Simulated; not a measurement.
Eu

Input file:

```
crystal:
  lattice:
    - [0.0, 3.0046852397, 3.0046852397]
    - [3.0046852397, 0.0, 3.0046852397]
    - [3.0046852397, 3.0046852397, 0.0]
  atoms:
    - { symbol: Eu, position: [0.0, 0.0, 0.0] }
kpoints:
  mp_grid: { grid: [9, 9, 9] }
scf:
  occupations: { method: fermi_dirac, width: 0.08 }
hamiltonian:
  xc: pbe
  pseudopotentials: { kind: paw }
output:
  forces: true
  stress: true
  eigenvalues: true
  write_density: true
  write_potential: true
  elf: true
  volumetric_format: npy
```

Run with:

```sh
dft run input.yaml --threads 1 --pin off --max-ram 3072MiB --backend cpu --events-out ev --progress --plain --runs-dir out
```

Below, planes, directions and counts refer to the conventional cell (a = 6.01 Å, b = 6.01 Å, c = 6.01 Å, α = 90.00°, β = 90.00°, γ = 90.00°).

Space group Fm-3m; a cell that goes back to a database of computed crystals (as listed there, or changed since), not necessarily the ambient phase; computed pressure about −4 GPa in this cell; computed without spin polarisation; no Hubbard U on the f states and no spin–orbit coupling.

These are results of DFT, PBE, PAW with the program's default frozen-core files, scalar-relativistic, not measurements.

Q: What will maps of the valence pseudo-density and electron localisation function show?

A: Eu–Eu (4.25 Å): ρ is about 0.05 e/Å³ halfway; the ELF is about 0.20 at the midpoint; no shared electron pair shows on this line.

Q: Does the calculation make it a metal, or give it a gap?

A: It is metallic or semimetallic at this level of theory: no gap opens.

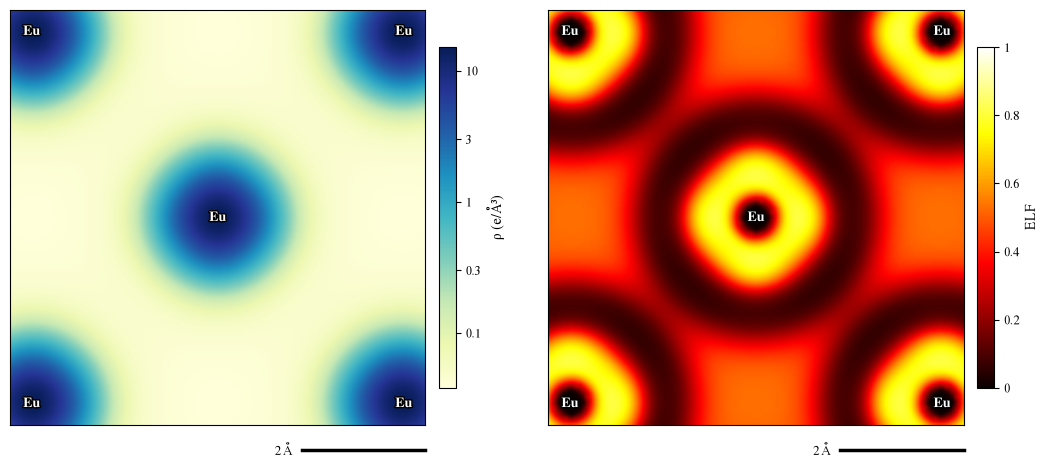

Computed valence pseudo-density and electron localisation function on the (100) plane of the conventional cell, in this order. 

The run behind this took 3.3 s (wall time) on one thread of AMD EPYC 7B13 (Zen 3), with a peak memory of 0.39 GiB. The host was shared with other jobs. The program was a development build.
